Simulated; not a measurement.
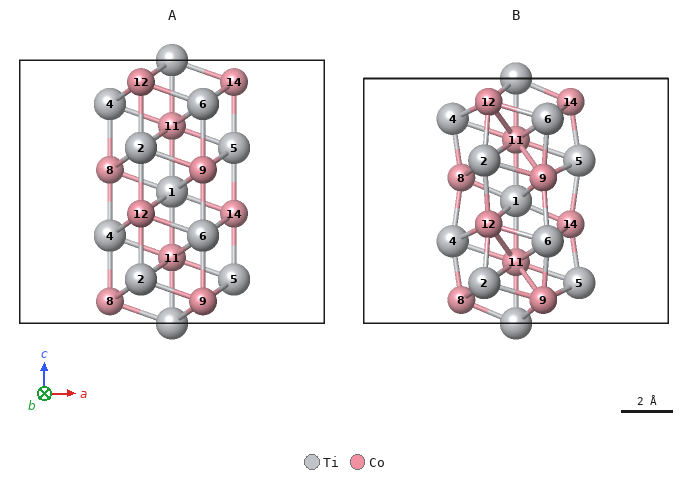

Two geometries of a wire of composition TiCo, drawn at one scale. One is the start of a relaxation, the other its converged end. A ball-and-stick model of the 2 repeat of the cell, with the vacuum cut short, seen along the b axis.

The calculation used an electronic-structure code, DFT PBE, scalar-relativistic, plane waves, PAW. Settings: plane-wave cutoff 420 eV; k-point mesh 1 × 1 × 11; occupations gaussian; smearing width 0.05 eV; collinear spin; cell relaxed at fixed a, b, alpha, beta, gamma; force threshold 0.02 eV/Å; at most 45 steps.

Which of the two is the end point?

Structure B is the relaxed one. Case: wire along [1 1 1], 14 atoms a period. The largest moves, 0.31 Å, are those of Co atoms. Largest moves by element: Co 0.31 Å, Ti 0.05 Å. Along the periodic axis the drawn cell goes c 10.342 → 9.621 Å (−7.0 %). Some distances before and after: Co–Co 2.986 → 2.612 Å, Co–Ti 2.586 → 2.334 Å, Co–Ti 2.586 → 2.405 Å, Co–Ti 2.586 → 2.429 Å. Bond angles that change, for instance: Co–Ti–Co 180.0° → 163.8°, Ti–Co–Ti 180.0° → 163.9°, Ti–Co–Ti 109.5° → 124.9°. Over 11 accepted moves (15 points after the start) the energy falls by 2.922 eV per cell of the calculation. Largest force component: 1.9 eV/Å at the start, 0.0039 eV/Å at the end. The line search rejected the trial steps at points 7, 9 of the run, counted from 0. At 2 points the geometry stayed and the basis and grid were re-selected for the new cell (energy shift of 5.8 meV per cell of the calculation at most each time). The program noted that the starting moments weren't kept.

Limits of the set-up: the k-point mesh may be coarse for a cell with partly filled bands.

The PBE cell relaxation behind this (14 atoms in its input) needed 25 min of wall time on 4 threads of Arm Neoverse V2, with a peak memory of 3.3 GiB. The command was `dft run input.yaml --threads 4 --pin off --max-ram 11264MiB --backend cpu --events-out ev --progress --plain --runs-dir out`. The host was shared with other jobs. The program was a development build.
